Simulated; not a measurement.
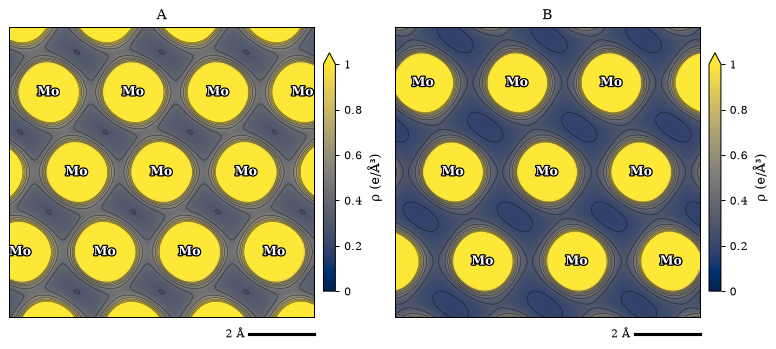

Mo. The valence charge density (pseudo) of two cells that differ in size and shape, on the (010) plane of each (indices in the axes of the calculation cell), at one length scale and on one colour scale; one has 13.7 and the other 18.8 Å³ an atom.

The calculation used DFT r2SCAN, scalar-relativistic, plane waves, PAW.

The larger cell:

```
CELL_PARAMETERS angstrom
-1.69668 1.69668 1.63384
1.69668 -1.69668 1.63384
1.69668 1.69668 -1.63384
ATOMIC_POSITIONS crystal
Mo 0.00000 0.00000 0.00000
```

The smaller cell: a = 2.612 Å, b = 2.612 Å, c = 2.612 Å, α = 109.47°, β = 109.47°, γ = 109.47°.

### Which is the denser cell? Describe the effect of the change.

Panel A is the smaller cell, by 27 % in volume. From the larger cell to the smaller, the shortest Mo–Mo contact goes from 2.90 to 2.61 Å, and the density at its midpoint from 0.29 to 0.45 e/Å³, the ELF there from 0.35 to 0.25; the pressure goes from −34 to 46 GPa.

Time and hardware: of two timed runs behind this (r2SCAN single point), the shorter took 7.5 s of wall time and the longer 29 s, on one thread of Arm Neoverse V1. The hosts were shared with other jobs. The program was a development build.
